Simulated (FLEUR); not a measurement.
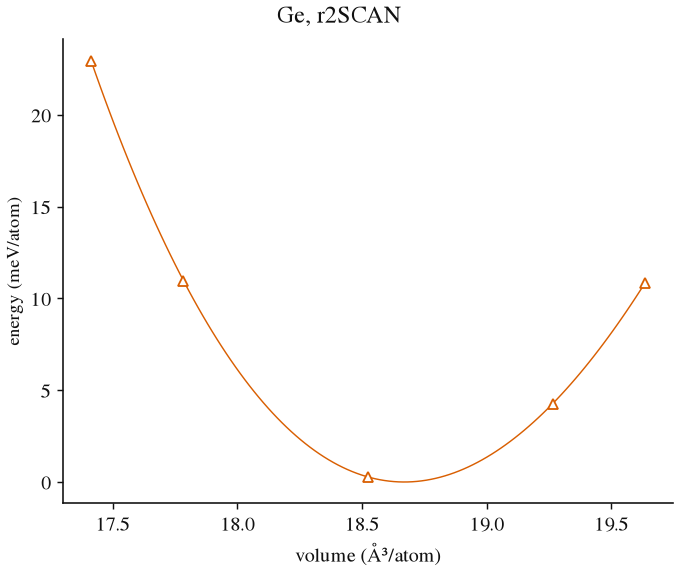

The plot gives the computed energy against volume for Ge, space group I4_1/amd (No. 141).

Cell as given: a = 3.900 Å, b = 3.900 Å, c = 3.900 Å, α = 97.38°, β = 97.38°, γ = 138.01°; 2 atoms.

How it was computed, with FLEUR MaX-R8.1 (later development tree): all-electron LAPW DFT, no spin polarisation; energies at scaled volumes of the given cell, shape and fractions fixed, counted from the fit's minimum, third-order Birch-Murnaghan fit. Level: r2SCAN.

| setting | value |
| --- | --- |
| k mesh | 11×11×11 |
| occupations | Fermi–Dirac |
| smearing width | 0.05 eV |
| potentials | all electron |
| program settings | basis FLAPW, kmax 4.34 1/bohr |

Q: Give the fitted equation-of-state parameters.

A: A third-order Birch–Murnaghan fit gives V0 = 18.67 Å³/atom, B0 = 76.4 GPa and B′ = 4.6.

Limits of the calculation: the atomic fractions, and in a volume scan the shape, are frozen while scaling, which makes layered, chain and framework solids too stiff.

The computed values:

```
volume (Å³/atom)  energy (meV/atom)
           17.41              22.96
           17.78              10.96
           18.52               0.29
           19.27               4.26
           19.64              10.86
```
